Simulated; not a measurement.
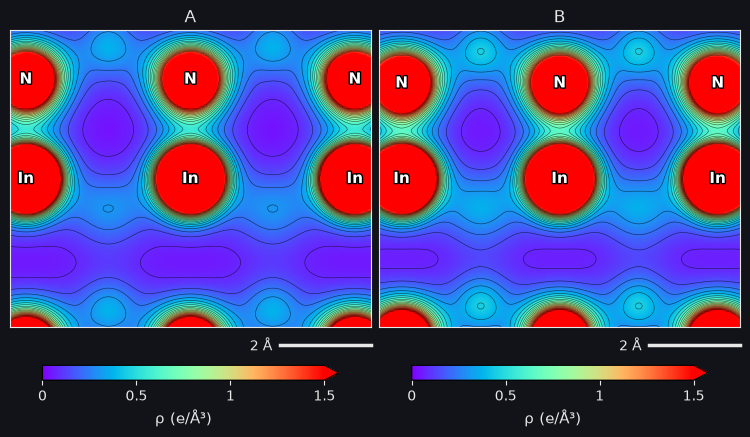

InN. The valence pseudo-density of two cells that differ in size, on the (010) plane of each (indices in the axes of the calculation cell), at one length scale and on one colour scale; one has 14.5 and the other 16.3 Å³ an atom.

Computed with an electronic-structure code Kohn-Sham DFT of a periodic cell, r2SCAN, built-in PAW.

Question: Which is the denser cell? Describe the effect of the change.

Answer: Panel B is the smaller cell, by 11 % in volume. From the larger cell to the smaller, In–N goes from 2.18 to 2.09 Å, and the density at its midpoint from 0.55 to 0.65 e/Å³; the pressure goes from −6 to 13 GPa.

Cost: of two timed runs behind this (r2SCAN single point), the shorter needed 5.8 s of wall time and the longer 6.3 s, on 2 threads of Arm Neoverse V2. Shared hosts; development build.
